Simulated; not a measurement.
Input

```
crystal:
  lattice:
    - [-1.9665874417, 1.9665874417, 10.233160509]
    - [1.9665874417, -1.9665874417, 10.233160509]
    - [1.9665874417, 1.9665874417, -10.233160509]
  atoms:
    - { symbol: Sr, position: [0.3157238314, 0.3157238314, 0.0] }
    - { symbol: Sr, position: [0.5, 0.5, 0.0] }
    - { symbol: Sr, position: [0.6842761686, 0.6842761686, 0.0] }
    - { symbol: Ti, position: [0.0977990689, 0.0977990689, 0.0] }
    - { symbol: Ti, position: [0.9022009311, 0.9022009311, 0.0] }
    - { symbol: O, position: [0.4036344642, 0.9036344642, 0.5] }
    - { symbol: O, position: [0.8062278504, 0.8062278504, 0.0] }
    - { symbol: O, position: [0.0, 0.0, 0.0] }
    - { symbol: O, position: [0.0963655358, 0.5963655358, 0.5] }
    - { symbol: O, position: [0.5963655358, 0.0963655358, 0.5] }
    - { symbol: O, position: [0.9036344642, 0.4036344642, 0.5] }
    - { symbol: O, position: [0.1937721496, 0.1937721496, 0.0] }
kpoints:
  mp_grid: { grid: [8, 8, 8] }
hamiltonian:
  xc: r2scan
scf:
  occupations: { method: fermi_dirac, width: 0.02 }
relax:
  f_tol: 0.005
  cell: {}
output:
  write_density: true
  write_potential: true
  elf: true
  volumetric_format: npy
```

Below, planes, directions and counts refer to the conventional cell (a = 3.90 Å, b = 3.90 Å, c = 20.34 Å, α = 90.00°, β = 90.00°, γ = 90.00°).

The fields are those of the run's last geometry, not of the input's.

Space group I4/mmm; a structure from a database of computed crystals, not necessarily the ambient phase; started from the database structure prototype, which need not be the ambient phase; computed without spin polarisation.

Theory: DFT, r2SCAN, plane waves, PAW.

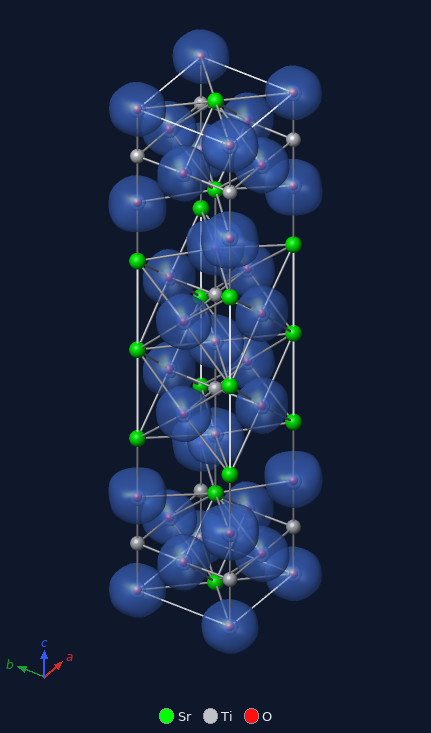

Sr₃Ti₂O₇. Isosurface of the electron localisation function at 0.6 (blue), seen at an oblique angle. Core shells and regions of very low density are left out. Sticks mark near contacts.

Core electrons are frozen (PAW), and the valence fields are smoothed inside the atomic spheres.

What do the ELF domains correspond to?

Answer. The surface consists of 14 regions wrapped around O (the valence shell of each), counted in one cell of 24 atoms. Regions shared between cells count once. Profiles from the grid: Ti–O (1.95 Å): the ELF peaks at about 0.80 in the valence shell of O, 0.6 Å from its nucleus, and is about 0.20 at the midpoint; no localised pair shows between them. Sr–O (2.48 Å): the ELF peaks at about 0.85 in the valence shell of O, 0.7 Å from its nucleus, and drops to about 0.05 between the two atoms; an ionic contact with no shared pair.

Time and hardware: the r2SCAN relaxation behind this (12 atoms in its input) needed 26 s on one NVIDIA H100 GPU, with 2 threads of AMD EPYC 7R13 (Zen 3). The host was shared with other jobs. The program was a development build.
